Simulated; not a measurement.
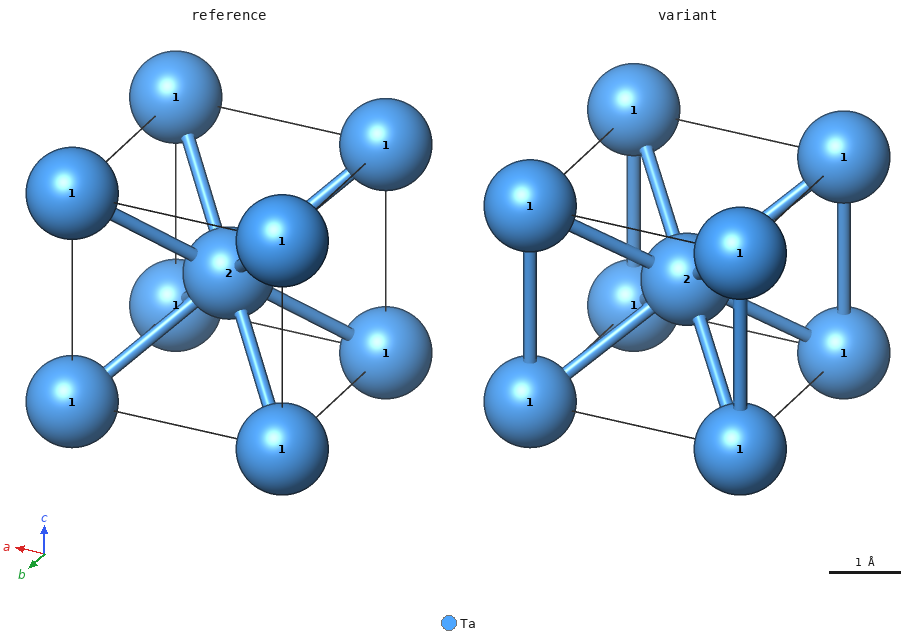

Left: a crystal of Ta (set up in Im-3m). Right: the same structure after one change, at the same scale. The picture is a ball-and-stick view of the cell of the calculation, seen from a free direction.

These are results of an electronic-structure code, DFT PBE, scalar-relativistic, plane waves, PAW, not measurements. Settings: plane-wave cutoff 420 eV; k-point mesh 16 × 16 × 16; occupations gaussian; smearing width 0.1 eV; no spin polarisation.

Q: Which change leads from the left to the right?

A: Strain along c alone, −6.0 %, is applied. Symmetry leaves the atoms no freedom, so this is a single point.

Q: And its effect?

A: Among the bonded contacts that change: Ta–Ta 3.319 → 3.120 Å, Ta–Ta 2.874 → 2.818 Å. The space group (tolerance 0.01 Å) goes from Im-3m (No. 229) to I4/mmm (No. 139). The energy rises by 61.2 meV per atom. The pressure goes from 0.1 to 14.0 GPa. The principal stresses (compression positive) are 18.6 GPa along c and 11.7 GPa across it. All forces vanish by symmetry. Both are metals.

Run times: of two of the runs behind this (PBE single point; inputs of 2 atoms), the shorter took 2.4 s of wall time and the longer 16 s, on one thread of AMD EPYC 7R43 (Zen 3) or Intel Xeon 6975P-C (Granite Rapids). The hosts were shared with other jobs. The program was a development build.
